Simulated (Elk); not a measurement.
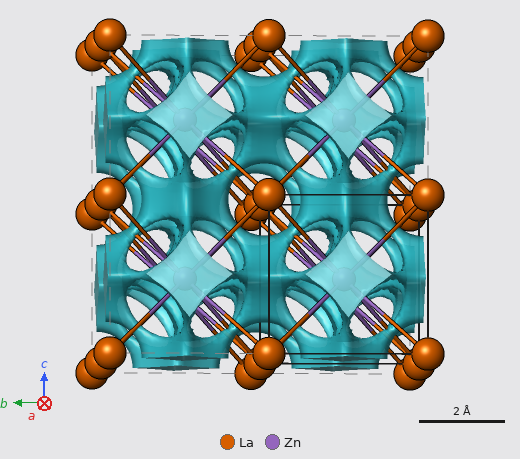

The teal surface encloses the points that the centre of a probe sphere of radius 0.15 Å can occupy in LaZn (Pm-3m, No. 221), computed on a grid of about 0.16 Å (2×2×2 cells shown, view from a free direction; pale faces close the region where the box cuts it).

Hard-sphere model; metallic radii: La 1.87 Å, Zn 1.34 Å.

Source of the atomic positions: the input geometry of an electronic-structure calculation (not necessarily at equilibrium).

```
La Zn
1.0
     3.75622    0.00000    0.00000
     0.00000    3.75622    0.00000
     0.00000    0.00000    3.75622
La Zn
1 1
Direct
  0.00000 0.00000 0.00000
  0.50000 0.50000 0.50000
```

> Do these regions connect?

Where they connect, they form a three-dimensional network.

> What share of the cell can the probe's centre reach?

About 13 % of the volume (6.7 Å³ of 53.0 Å³).

> Give the largest included and the largest free sphere.

The largest sphere that fits anywhere has a diameter of 1.13 Å; the largest that can travel through the crystal, about 0.6 Å.

> How does the connectivity change as the probe shrinks?

Below a radius of about 0.28 Å the space forms a three-dimensional network. These are grid estimates, good to about 0.05 Å.

Timing: the calculation behind this (2 atoms in its input) needed 73 s on one thread of Intel Xeon Platinum 8488C (Sapphire Rapids). Command: `OMP_NUM_THREADS=1 elk`. The host was shared, so the time is rough.
